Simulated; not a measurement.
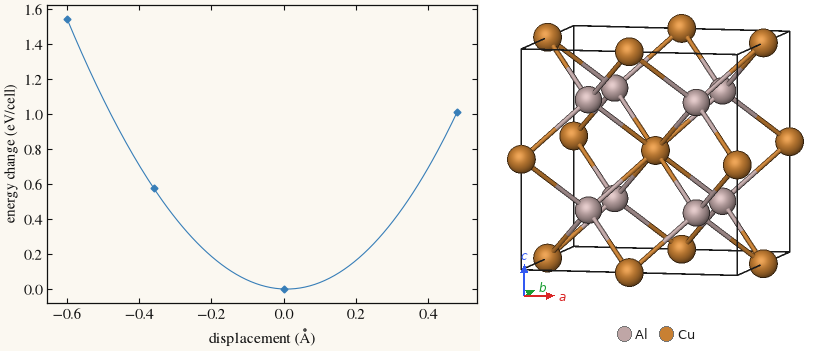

The picture above shows the energy change against displacement for Al₂Cu, space group Fm-3m (No. 225). The cell is drawn beside the plot.

Starting cell:
```
CELL_PARAMETERS angstrom
0.00000 0.00000 5.73398
-4.05472 4.05472 0.00000
-4.05472 -4.05472 0.00000
ATOMIC_POSITIONS crystal
Al 0.25000 0.75000 0.25000
Al 0.75000 0.25000 0.25000
Al 0.25000 0.25000 0.75000
Al 0.75000 0.75000 0.75000
Al 0.25000 0.25000 0.25000
Al 0.75000 0.75000 0.25000
Al 0.25000 0.75000 0.75000
Al 0.75000 0.25000 0.75000
Cu 0.00000 0.50000 0.00000
Cu 0.50000 0.00000 0.00000
Cu 0.00000 0.00000 0.50000
Cu 0.50000 0.50000 0.50000
```

Calculation: one atom of a crystal moved along a line, all else fixed, by plane-wave density functional theory with PAW datasets, free energies less that of the undisturbed cell, pressure positive in compression; scalar-relativistic. Level: r2SCAN, no spin polarisation.

```json
{"setting": "wave cutoff", "value": "500 eV"}
{"setting": "k mesh", "value": "8×8×8"}
{"setting": "occupations", "value": "Gaussian"}
{"setting": "smearing width", "value": "0.15 eV"}
{"setting": "k shift", "value": "(0, 0, 0) (mesh steps)"}
{"setting": "start", "value": "relaxed"}
{"setting": "moved atom", "value": "9"}
{"setting": "direction", "value": "(0, 0, 1) (Cartesian unit vector)"}
```

From this curve and the settings, what does the calculation give for the force along the direction (sum over moved atoms) and pressure at the same points?

The force along the direction (sum over moved atoms) falls from 4.80 eV/Å at displacement −0.60 Å to −4.06 eV/Å at 0.48 Å, and changes sign near 0.00 Å. The pressure goes from 3.252 GPa at displacement −0.60 Å to 2.161 GPa at 0.48 Å, not monotonically, with a low of 0.007 GPa at 0.00 Å.

```json
{"displacement (Å)": "-0.60", "force along the direction (sum over moved atoms) (eV/Å)": "4.80", "pressure (GPa)": "3.252"}
{"displacement (Å)": "-0.36", "force along the direction (sum over moved atoms) (eV/Å)": "3.15", "pressure (GPa)": "1.251"}
{"displacement (Å)": "0.00", "force along the direction (sum over moved atoms) (eV/Å)": "0.00", "pressure (GPa)": "0.007"}
{"displacement (Å)": "0.48", "force along the direction (sum over moved atoms) (eV/Å)": "-4.06", "pressure (GPa)": "2.161"}
```

Cost: 4 of the runs behind this (r2SCAN single point; inputs of 12 atoms) needed 1.7 to 3.1 min of wall time each, on one thread of Intel Xeon at 2.7 GHz. Launch command: `dft run input.yaml --threads 1 --pin off --max-ram 2560MiB --backend cpu --events-out ev --progress --plain --runs-dir out`. The hosts were shared with other jobs. The program was a development build.
